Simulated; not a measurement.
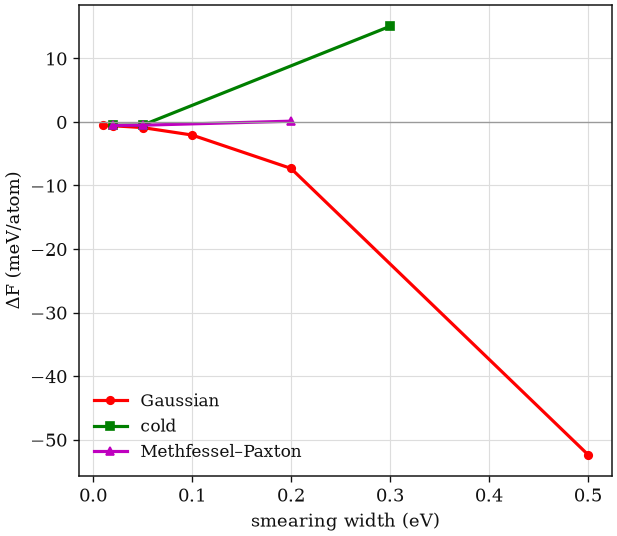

Free energy against smearing width for several smearing schemes.
The run: Ni3Sn (Fm-3m, 4 atoms in the cell), by the program, DFT PBE, scalar-relativistic, plane waves, PAW; cutoff 420 eV, 12×12×12 k-mesh, no spin polarisation.
ΔF is counted from the tetrahedron result.

Question: How far does each scheme shift the free energy at its largest width?

Answer: Gaussian smearing: −52 meV/atom at 0.5 eV. Cold smearing: 15 meV/atom at 0.3 eV. Methfessel–Paxton smearing: within 1 meV/atom of zero at 0.2 eV.

Cost: 13 timed runs behind this (PBE single point) took 5.6 to 8.7 s of wall time each (median 6.7 s), on one thread of Intel Xeon Platinum 8375C (Ice Lake). Shared hosts; development build.
